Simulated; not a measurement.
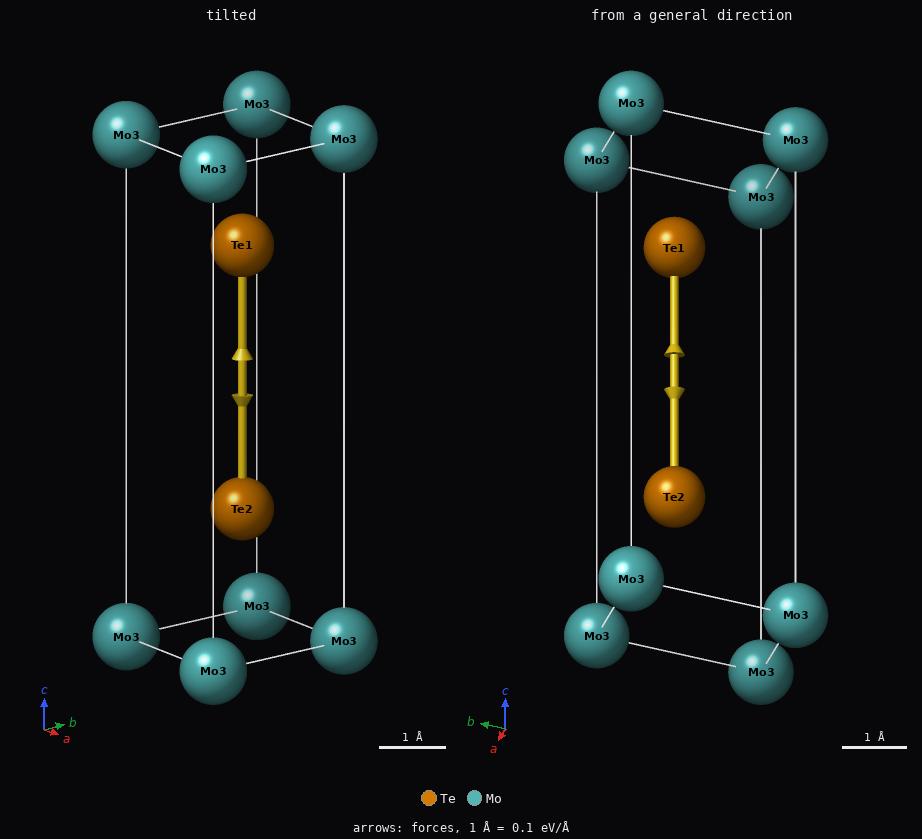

Crystal structure, spheres-only style, seen slightly off an axis and from a general direction. The parallelepiped is the simulation cell. The arrows are the computed forces on the atoms.

System: Te2Mo. The numbers come from DFT, PBE, plane waves, PAW, using an energy cutoff of 420 eV, a 12×12×4 sampling of the Brillouin zone, Fermi-Dirac smearing of 0.02 eV, no spin polarisation.

Question: Is this an equilibrium geometry?

Answer: No. The atoms still feel forces of up to about 0.22 eV/Å, far above a usual threshold of 0.01 to 0.03 eV/Å.

Question: Find the atom with the largest force.

Answer: Te1 and Te2, about 0.22 eV/Å.

Starting structure: a structure listed in the Materials Project. The cell was then strained or its atoms displaced on purpose. It went into a calculation with the program.

The PBE single point behind this (3 atoms in its input) took 5.4 s on 4 threads of Arm Neoverse N1, with a peak memory of 0.4 GiB. The host was shared with other jobs. The program was a development build.
